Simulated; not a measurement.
System: Si, space group I4_1/amd (No. 141).

Starting cell:
```
Si
1.0
    -2.37137    2.37137    1.32927
     2.37137   -2.37137    1.32927
     2.37137    2.37137   -1.32927
Si
2
Cartesian
  2.3714 0.0000 0.6646
  0.0000 0.0000 1.3293
```

Input of one of the runs behind the figure:
```
crystal:
  lattice:
    - [-2.3713723045, 2.3713723045, 1.3292653899]
    - [2.3713723045, -2.3713723045, 1.3292653899]
    - [2.3713723045, 2.3713723045, -1.3292653899]
  atoms:
    - { symbol: Si, position: [0.25, 0.75, 0.5] }
    - { symbol: Si, position: [0.5, 0.5, 0.0] }
kpoints:
  mp_grid: { grid: [16, 16, 16] }
  band_path:
    path:
      - [0.0, 0.0, 0.0]
      - [0.0, 0.0, 0.5]
      - [-0.5, 0.5, 0.5]
      - [0.0, 0.0, 0.0]
      - [0.3285532063, 0.3285532063, -0.3285532063]
      - [-0.3285532063, 0.6714467937, 0.3285532063]
      - [-0.5, 0.5, 0.5]
      - [0.0, 0.0, 0.5]
      - [0.25, 0.25, 0.25]
    npoints: 14
scf:
  occupations: { method: fermi_dirac, width: 0.08 }
hamiltonian:
  xc: r2scan
  pseudopotentials: { kind: paw }
output:
  forces: true
  stress: true
  eigenvalues: true
  efg: { contact_densities: true }
  populations: true
  bader: true
  dos: { projected: true, de: 0.2, e_range: [-14, 8] }
  write_density: true
  write_potential: true
  elf: true
  volumetric_format: npy
```

Launched with:
```bash
dft run input.yaml --threads 1 --pin off --max-ram 2048MiB --backend cpu --events-out ev --progress --plain --runs-dir out
```

How it was computed, with an electronic-structure code: periodic Kohn-Sham DFT of a crystal at fixed atoms, scaled to the stated factor times the given cell; pressure positive in compression. Level: r2SCAN.

```tsv
setting	value
method	frozen-core PAW
relativity	scalar
k mesh	16×16×16
occupations	Fermi–Dirac
smearing width	0.08 eV
wave cutoff	500 eV
PAW set	soft_2
```

V(given) is 14.95 Å³/atom.

What does the calculation give for the pressure against V/V(given)? The V/V(given) takes the values 0.950, 0.975, 1.000, 1.025, 1.050.

The pressure falls from 9.6 GPa at V/V(given) 0.950 to −2.8 GPa at 1.050, and changes sign near 1.022. The volume at zero pressure from a fit of the pressures is 15.3 Å³/atom. The bulk modulus from that fit is 112 GPa.

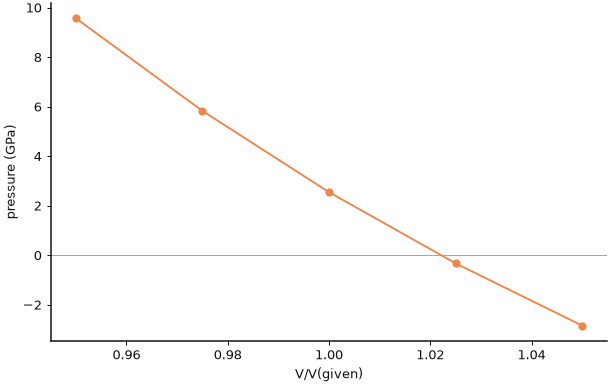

Note: PAW files made with PBE; no gap: field gradients move with the k mesh; the atomic fractions, and in a volume scan the shape, are frozen while scaling, which makes layered, chain and framework solids too stiff.

Time and hardware: 5 timed runs behind this (inputs of 2 atoms) took 13 to 49 s of wall time each (median 13 s), on one thread of Intel Xeon Platinum 8259CL (Skylake/Cascade Lake). The hosts were shared, and the program was a development build.
